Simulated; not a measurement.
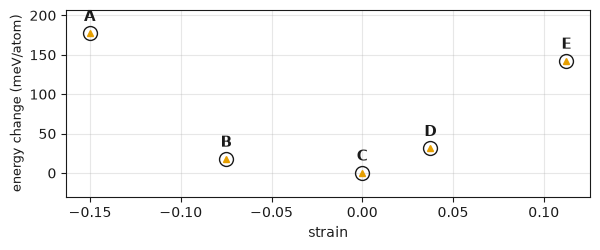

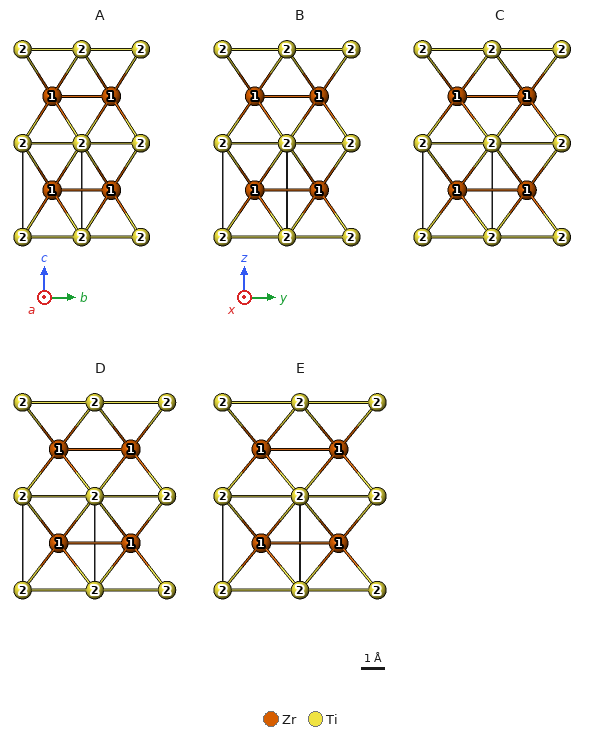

A crystal of ZrTi (P4/mmm): the cell is strained along y alone, with the atoms kept at their fractional coordinates. x, y and z are the Cartesian axes of the input. The lettered frames are marked on the plot. A ball-and-stick model of the cell of the calculation, repeated 2 × 2 × 2 with one cell outlined, seen along the a axis.

The calculation used DFT PBEsol, scalar-relativistic, plane waves, PAW. (plane-wave cutoff 420 eV; k-point mesh 16 × 16 × 12; occupations gaussian; smearing width 0.15 eV; no spin polarisation). Energies (free energies at the smearing named) are counted from the cell as listed in its source, which wasn't relaxed.

> What does the scan show?

Of the computed points the lowest is at the strain 0.00, 0.0 meV/atom. At the ends of the scan the energy is 177.1 meV/atom (−0.15) and 142.0 meV/atom (0.1125). The unrelaxed reference is under a pressure of −4.1 GPa, which tilts the curve. The distortion takes the space group from P4/mmm to Pmmm. At the strain −0.15 the cell of the drawing goes b 3.112 → 2.645 Å.

The computed points:

```
 strain  energy change (meV/atom)
−0.1500                     177.1
−0.0750                      17.6
 0.0000                       0.0
 0.0375                      31.1
 0.1125                     142.0
```

Time and hardware: 5 of the runs behind this (PBEsol single point; inputs of 2 atoms) needed 10 to 24 s of wall time each (median 19 s), on one thread (processor not recorded). The program was a development build.
